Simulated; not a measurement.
# A series of single points on MnPt3

System: MnPt3 (Pm-3m, 4 atoms in the cell).
Method: Kohn-Sham DFT of a periodic cell, LDA, built-in PAW, spin-polarised.

The 7 runs differ only in the geometry, by an even scaling of the cell at fixed fractional positions. The structure derives from an entry of the Crystallography Open Database.

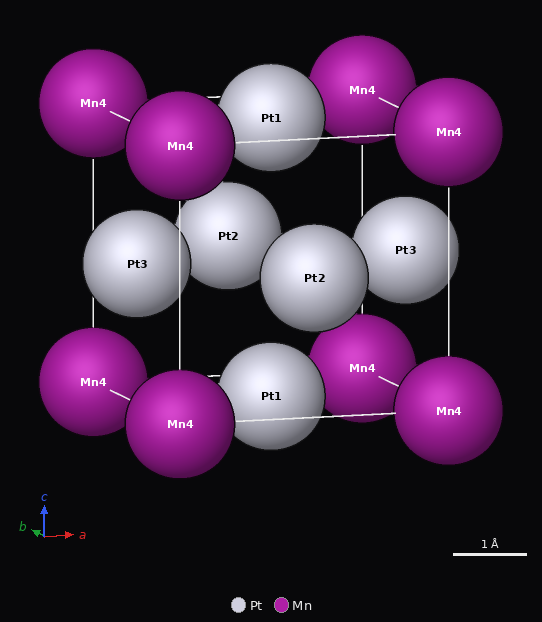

Figure 1. The structure of run 4 (spheres-only view of the cell of the calculation, seen slightly off an axis; atoms are numbered from 1 in the order of the input).

## Input of run 4
```yaml
crystal:
  lattice:
    - [3.9, 0.0, 0.0]
    - [0.0, 3.9, 0.0]
    - [0.0, 0.0, 3.9]
  atoms:
    - { symbol: Pt, position: [0.5, 0.5, 0.0] }
    - { symbol: Pt, position: [0.5, 0.0, 0.5] }
    - { symbol: Pt, position: [0.0, 0.5, 0.5] }
    - { symbol: Mn, position: [0.0, 0.0, 0.0], spin: 4.0 }
hamiltonian:
  xc: lda
  pseudopotentials: { kind: paw }
magnetization:
  spin_polarized: true
kpoints:
  mp_grid: { grid: [7, 7, 7] }
scf:
  occupations: { method: fermi_dirac, width: 0.05 }
output:
  forces: true
  stress: true
  eigenvalues: true
```

Command:
```bash
dft run input.yaml --threads 2 --pin off --max-ram 5632MiB --backend cpu --events-out ev --progress --plain --runs-dir out
```

Lattice vectors (Å) and fractional positions of run 4:
```
   3.900000    0.000000    0.000000
   0.000000    3.900000    0.000000
   0.000000    0.000000    3.900000
Pt  0.500000  0.500000  0.000000
Pt  0.500000  0.000000  0.500000
Pt  0.000000  0.500000  0.500000
Mn  0.000000  0.000000  0.000000
```

Run 2 differs from it as follows:
```diff
-    - [3.9, 0.0, 0.0]
-    - [0.0, 3.9, 0.0]
-    - [0.0, 0.0, 3.9]
+    - [3.847290836, 0.0, 0.0]
+    - [0.0, 3.847290836, 0.0]
+    - [0.0, 0.0, 3.847290836]
```

## Results, with one run withheld

| run | volume per atom (Å³) | free energy per atom, from the lowest run given (meV) | pressure (GPa) |
| --- | --- | --- | --- |
| 1 | 13.940 | 0.00 | 5.04 |
| 2 | 14.237 | ? | ? |
| 3 | 14.533 | 2.91 | −6.14 |
| 4 | 14.830 | 18.63 | −10.75 |
| 5 | 15.126 | 42.36 | −14.79 |
| 6 | 15.423 | 73.09 | −18.33 |
| 7 | 15.720 | 109.95 | −21.42 |

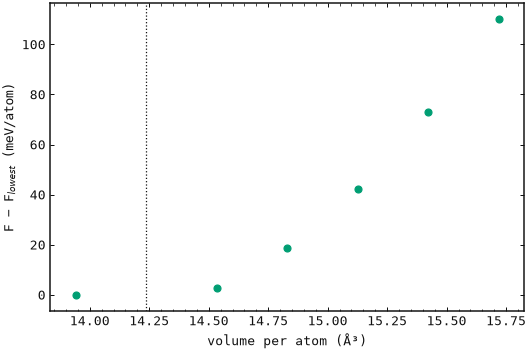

Figure 2. Free energy per atom of the runs given; the dotted line marks run 2.

Estimate the energy of run 2 from the others.

A cubic polynomial in V^(−2/3) (the Birch–Murnaghan form), fitted to the 6 runs given, misses them by at most 0.03 meV per atom. With x = V^(−2/3) − 0.16508 Å⁻², it reads F = 24.274 − 10055 x + 8.7797e+05 x² + 3.5681e+06 x³ (meV per atom). At run 2 it gives −3.74 meV per atom, and the run itself gives −3.72. The slope of the fit gives a pressure −dF/dV of −0.91 GPa there, and the run prints −0.90 GPa. The fit has its minimum at 14.189 Å³ per atom, where V d²F/dV² gives 274 GPa: the bulk modulus at this level, since symmetry fixes the shape and the positions.

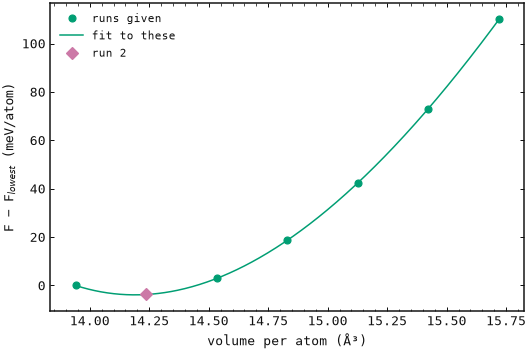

Figure 3. The fit and the withheld run.

## Output, shortened to warnings, some set-up lines, iterations and results (run 2)
```
Basis set: ecut = 420 eV, 1141 PW (Γ)
Symmetry: 48 space group operations
k-points: 20 of 343
Initial density: superposition of atomic densities (chi_scale 0.1, normalization cell, long waves kept (reshape's long-wave potential 0.00 eV rms))
[...]
SCF iter   1: F=—  HF=-40579.884542 eV  |F-HF|=—  |Δ(HF+E_count)|=         —  Δρ=1.16e-1 (↑7.76e-2 ↓1.16e-1)  dr2=3.13e1  dr2_m=2.45e-1  M=3.810 μB ∫|m|=3.855 μB  β_m=0.30  …
SCF iter   2: F=—  HF=-40578.683548 eV  |F-HF|=—  |Δ(HF+E_count)|=    1.20e0  Δρ=5.81e-2 (↑3.93e-2 ↓5.81e-2)  dr2=8.85e0  dr2_m=6.07e-2  M=3.958 μB ∫|m|=4.038 μB  β_m=0.43  …
SCF iter   3: F=—  HF=-40577.354744 eV  |F-HF|=—  |Δ(HF+E_count)|=    1.33e0  Δρ=1.49e-2 (↑1.36e-2 ↓1.49e-2)  dr2=8.75e-1  dr2_m=8.95e-3  M=4.080 μB ∫|m|=4.194 μB  β_m=0.49  …
SCF iter   4: F=—  HF=-40577.188290 eV  |F-HF|=—  |Δ(HF+E_count)|=   1.66e-1  Δρ=9.41e-3 (↑7.95e-3 ↓9.41e-3)  dr2=1.08e-1  dr2_m=4.06e-3  M=4.123 μB ∫|m|=4.249 μB  β_m=0.74  …
SCF iter   5: F=—  HF=-40577.236892 eV  |F-HF|=—  |Δ(HF+E_count)|=   4.86e-2  Δρ=5.95e-3 (↑2.52e-3 ↓5.95e-3)  dr2=3.57e-2  dr2_m=1.88e-3  M=4.115 μB ∫|m|=4.247 μB  β_m=0.87  …
SCF iter   6: F=—  HF=-40577.244609 eV  |F-HF|=—  |Δ(HF+E_count)|=   7.72e-3  Δρ=2.30e-3 (↑1.36e-3 ↓2.30e-3)  dr2=1.79e-3  dr2_m=1.60e-3  M=4.122 μB ∫|m|=4.256 μB  β_m=0.94  …
SCF iter   7: F=—  HF=-40577.244320 eV  |F-HF|=—  |Δ(HF+E_count)|=   2.89e-4  Δρ=3.48e-4 (↑2.66e-4 ↓3.48e-4)  dr2=1.76e-4  dr2_m=6.52e-6  M=4.124 μB ∫|m|=4.259 μB  β_m=0.92  …
SCF iter   8: F=—  HF=-40577.244316 eV  |F-HF|=—  |Δ(HF+E_count)|=   4.05e-6  Δρ=1.06e-4 (↑6.89e-5 ↓1.06e-4)  dr2=1.01e-5  dr2_m=2.48e-6  M=4.123 μB ∫|m|=4.258 μB  β_m=0.96  …
SCF iter   9: F=—  HF=-40577.244314 eV  |F-HF|=—  |Δ(HF+E_count)|=   2.64e-6  Δρ=2.07e-5 (↑1.59e-5 ↓2.07e-5)  dr2=8.58e-7  dr2_m=2.09e-8  M=4.122 μB ∫|m|=4.257 μB  β_m=0.98  …
SCF iter  10: F=—  HF=-40577.244314 eV  |F-HF|=—  |Δ(HF+E_count)|=   1.04e-7  Δρ=1.78e-5 (↑1.78e-5 ↓6.74e-6)  dr2=3.48e-7  dr2_m=2.12e-8  M=4.122 μB ∫|m|=4.257 μB  β_m=0.88  …
SCF iter  11: F=—  HF=-40577.244314 eV  |F-HF|=—  |Δ(HF+E_count)|=   2.36e-8  Δρ=1.91e-6 (↑1.91e-6 ↓1.06e-6)  dr2=1.86e-9  dr2_m=4.33e-10  M=4.122 μB ∫|m|=4.257 μB  β_m=0.92  …
SCF iter  12: F=-40577.244314 eV  HF=-40577.244314 eV  |F-HF|=2.40e-10  |Δ(HF+E_count)|=  4.87e-10  Δρ=5.29e-7 (↑5.29e-7 ↓2.63e-7)  dr2=2.75e-10  dr2_m=2.25e-11  M=4.122 μB …
SCF 1 converged in 12 iterations: F = -40577.244314 eV  dr2 = 2.75e-10
SCF converged after 12 iterations
Magnetization: 4.1218 μB (36.5609 up, 32.4391 down)
Absolute magnetization: 4.2584 μB (∫|ρ↑−ρ↓|, with the PAW one-centre terms)
Spin contamination: 0.1897 ħ² per cell (⟨S²⟩ above its minimum at these occupations)
Per-site moments (μB) at R_I (Å): [(0.15932859885259157, 1.1221837437246405), (0.15932859885259268, 1.1221837437246405), (0.15932859885259174, 1.1221837437246405), (3.5878295172606975, 1.1221837437246405)]
Free energy (F): -40577.244314 eV
Harris-Foulkes:  -40577.244314 eV  (|F-HF|=2.40e-10)
Internal energy: -40577.217704 eV  (E = F + TS)
E sigma→0 (E₀):  -40577.231009 eV
Entropy (-TS):   -0.026610 eV (-6.653 meV/atom)
Fermi energy:    22.286369 eV
--- Per-component energies (eV) ---
  E_band       = -583.220481
  E_kinetic    = 2222.329241
  E_local      = -6080.172852  (includes V_loc(G=0)·N_el)
  E_nonlocal   = 869.755397
  E_hartree    = 2324.443715
  E_xc         = -896.265954
  E_vxc        = -1056.377323  (∫ρ·V_xc dr)
  E_paw        = -28778.120304  (= ΣΔE_a)
  E_vpaw       = -1187.642221  (= ΣTr[D̂ρ^β])
  E_aug_tail   = 0.000486  (compensation charges beyond the density's cutoff)
  E_ewald      = -10240.962994
  E_core_change = 1.775561  (= ΣΔE_core)
  E_smearing   = -0.026610  (= −TS)
  E_closure    = 0.000000  (closes the sum)
  Σ components = -40577.244314   (vs F -40577.244314, Δ=0.00e0)
--- Forces (eV/Å), atoms counted from 1 ---
  atom   1  Pt     0.00000000     0.00000000     0.00000000
  atom   2  Pt    -0.00000000    -0.00000000     0.00000000
  atom   3  Pt     0.00000000     0.00000000     0.00000000
  atom   4  Mn    -0.00000000    -0.00000000     0.00000000
  max |Σ_I F_I| component: 7.05e-29 eV/Å
--- Stress (GPa, compression-positive) ---
       -0.902185       0.000000       0.000000
       -0.000000      -0.902185       0.000000
        0.000000       0.000000      -0.902185
  P = ⅓ Tr σ = -0.9022 GPa (-9.022 kbar)
```

Notes: Spin–orbit coupling is left out, which matters for Pt.
